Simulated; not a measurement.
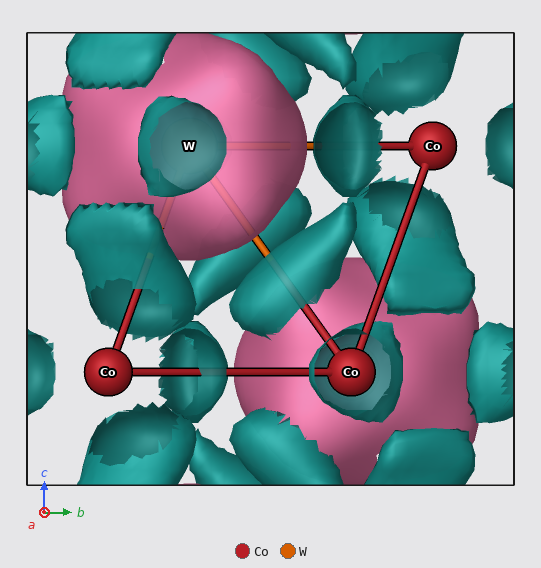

Co3W. Deformation density (self-consistent density less superposed neutral spherical atoms): teal surfaces at +0.03 and pink ones at −0.03 e/Å³, in the conventional cell seen along the a axis (the regions close to the nuclei are left out). Cores are masked to 0.8 Å (Co) and 1.0 Å (W).

Space group P6_3/mmc; not relaxed (largest force 0.7 eV/Å); the calculation finds a residual pressure of about −19 GPa at this fixed cell; spin-polarised. Net moment 1.8 μB in the 8-atom cell of the calculation; other magnetic orders weren't tried.

The calculation used DFT LDA, scalar-relativistic, plane waves, PAW.

Core electrons are frozen (PAW), so the fields are smoothed inside the atomic spheres.

```
Co W
1.0
     5.12000    0.00000    0.00000
    -2.56000    4.43405    0.00000
     0.00000    0.00000    4.12000
Co W
6 2
Direct
  0.83300 0.66600 0.25000
  0.16700 0.83300 0.75000
  0.33400 0.16700 0.25000
  0.16700 0.33400 0.75000
  0.83300 0.16700 0.25000
  0.66600 0.83300 0.75000
  0.33333 0.66667 0.25000
  0.66667 0.33333 0.75000
```

What does the deformation density say about the bonding?

Answer. Co–W (2.53 Å): Δρ is +0.04 e/Å³ at the midpoint. Co–Co (2.54 Å): Δρ is +0.019 e/Å³ at the midpoint. Over the whole cell, outside the masked cores, the largest gain lies at the edge of the masked core of Co, and the largest loss lies at the edge of the masked core of W. In all about 0.16 e an atom is rearranged against the free atoms. Bader charges: Co −0.24 and W +0.71 e. Among metals such charges hang on how the charge between the atoms is shared out.

Does the calculation give a gap?

Answer. It is metallic at this level of theory.

Cost of the run: 52 s on 2 threads of AMD EPYC 9R45 96-Core Processor (Zen 5) (shared host), peak memory 1.2 GiB.
